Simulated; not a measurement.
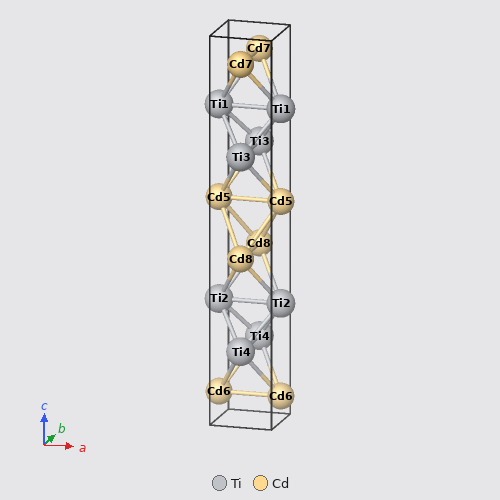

The system is TiCd (P4/nmm, No. 129; 8 atoms in the cell); the picture shows the reference structure. Rigid slide and opening across a plane, one cut a cell; the plane is (0 0 1) of the conventional cell, and the faces at the cut hold Cd and Cd. The first coordinate is: slide along 0 a1 + a2 (2.857 Å); the second: opening across the cut. Nothing is relaxed (rigid halves). The scan uses a 6 × 5 grid; 20 points were computed and 10 follow by symmetry. Points are written as (first, second). Energies: mJ/m², counted from the lowest grid point. Method: DFT PBEsol, scalar-relativistic, plane waves, PAW. Settings: cutoff 520 eV, k-mesh 13×13×3 in the order of the run's cell vectors, gaussian smearing 0.15 eV, no spin polarisation.

Its coordinates:

```yaml
crystal:
  lattice:
    - [-2.85734, 0.00000, 0.00000]
    - [0.00000, -2.85734, 0.00000]
    - [0.00000, 0.00000, 17.81692]
  atoms:
    - { symbol: Ti, position: [0.00000, 0.50000, 0.80484] }
    - { symbol: Ti, position: [0.00000, 0.50000, 0.30484] }
    - { symbol: Ti, position: [0.50000, 0.00000, 0.69516] }
    - { symbol: Ti, position: [0.50000, 0.00000, 0.19516] }
    - { symbol: Cd, position: [0.00000, 0.50000, 0.56672] }
    - { symbol: Cd, position: [0.00000, 0.50000, 0.06672] }
    - { symbol: Cd, position: [0.50000, 0.00000, 0.93328] }
    - { symbol: Cd, position: [0.50000, 0.00000, 0.43328] }
```

Range: slide along 0 a1 + a2 (2.857 Å) from 0.000 to 0.833; opening across the cut from −0.25 to 2.20 Å.

### What landscape does the calculation give?

The lowest grid point is at (0.000, 0.00 Å). The highest grid point, (0.500, 2.20 Å), lies 1696 mJ/m² above the lowest.

```csv
"second ↓, first →",0/6,1/6,2/6,3/6,4/6,5/6
2.20,1693,1693,1695,1696,1695,1693
1.00,838,848,872,886,872,848
0.40,234,269,349,382,349,269
0.00,0,117,383,530,383,117
−0.25,136,406,1008,1354,1008,406
```

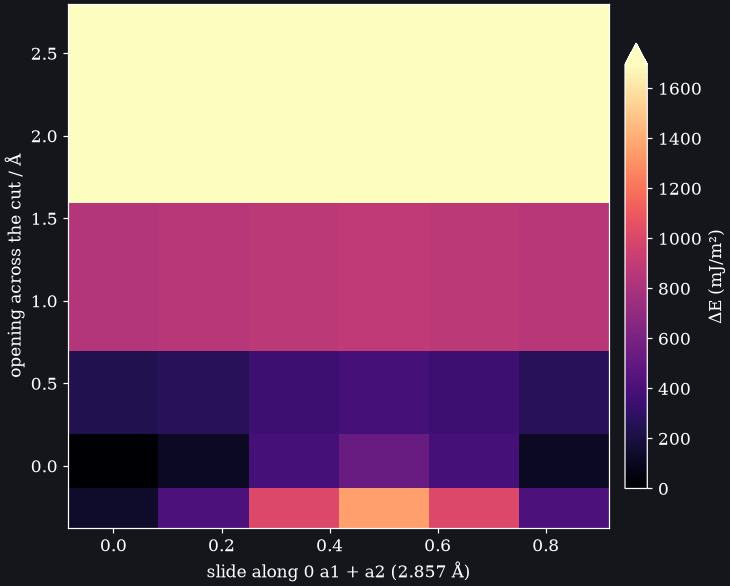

In the figure: one coloured cell a grid point, one colour for all values above the top of the scale.

Time for the 20 points that were run: 14 min on 4 threads of Arm Neoverse N1, on a shared host.
